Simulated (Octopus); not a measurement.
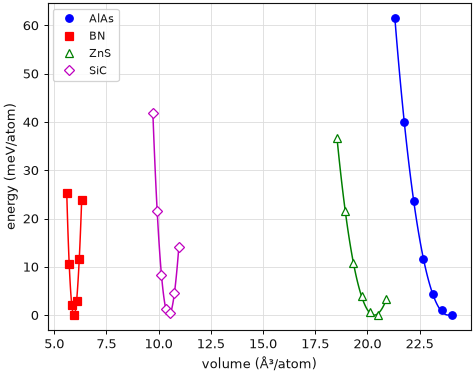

The figure shows the energy against volume, with one curve for each compound, for AlAs, BN, SiC and ZnS (all in space group F-43m (No. 216)).

How it was computed, with Octopus 16.4: DFT on a real-space grid with pseudopotentials, no spin polarisation; energies at scaled volumes of the given cell, shape and fractions fixed, counted from the fit's minimum, third-order Birch-Murnaghan fit. Level: PBE.

```
       setting           value
   occupations     Fermi–Dirac
smearing width         0.05 eV
    potentials  pseudodojo_pbe
```

Settings that differ: AlAs: k mesh 8×8×8; BN: k mesh 13×13×13; ZnS: k mesh 9×9×9; SiC: k mesh 10×10×10.

Order the curves by fitted equilibrium volume, smallest first.

Answer. BN 5.946, SiC 10.487, ZnS 20.328, AlAs 23.866 Å³/atom.

Order the curves by fitted bulk modulus, smallest first.

Answer. AlAs 57.5, ZnS 65.7, SiC 217.8, BN 367.4 GPa.

Time and hardware: 32 timed runs behind this (PBE equation of state; inputs of 2 atoms) took 2.7 to 42 min of wall time each (median 3.9 min), on one thread of various Arm Neoverse and Intel Xeon processors. The hosts were shared with other jobs.
